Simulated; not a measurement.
Start from this file.

```
Mo N
1.0
     2.71749    0.00000    0.00000
    -1.35875    2.35342    0.00000
     0.00000    0.00000    2.68946
Mo N
1 1
Direct
  0.00000 0.00000 0.00000
  0.66667 0.33333 0.50000
```

Q: What crystal do these data define?

A: The formula is MoN. The atoms follow space group P-6m2 (No. 187); the Bravais lattice is primitive hexagonal. This arrangement goes by the name tungsten carbide (WC) type. One cell contains 1 Mo, 1 N, 2 atoms in all. About every Mo there are eight Mo and six N (2.69 to 2.72 Å to Mo, 2.07 Å to N). The neighbours of N are six Mo in a trigonal prismatic arrangement at 2.07 Å. The bonds build a three-dimensional framework.

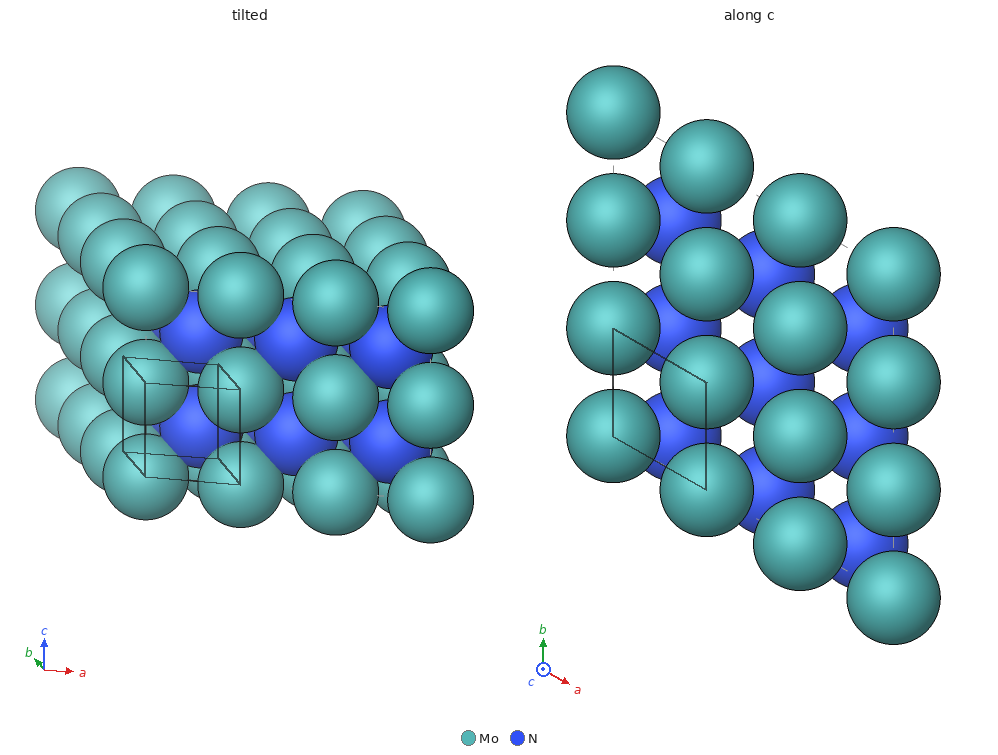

Structure drawing (space-filling), viewed slightly off an axis and along the c axis. Shown are 3×3×2 repeats of the conventional unit cell, one of them outlined in solid lines. Colours: molybdenum teal, nitrogen blue.

It derives from a structure listed in the Materials Project. Earlier steps of the study may have refined or changed the cell and positions. A calculation with the program used it as input.

At this level of theory the cell isn't at rest (compressed, at 96 GPa), so its distances can differ from those at equilibrium, the more so the softer the solid.

Time and hardware: the PBE single point behind this (2 atoms in its input) took 0.94 s of wall time on one thread (processor not recorded). Launch command: `dft run input.yaml --threads 1 --pin off --max-ram 1331MiB --backend cpu --events-out ev --progress --plain --runs-dir out`. The program was a development build.
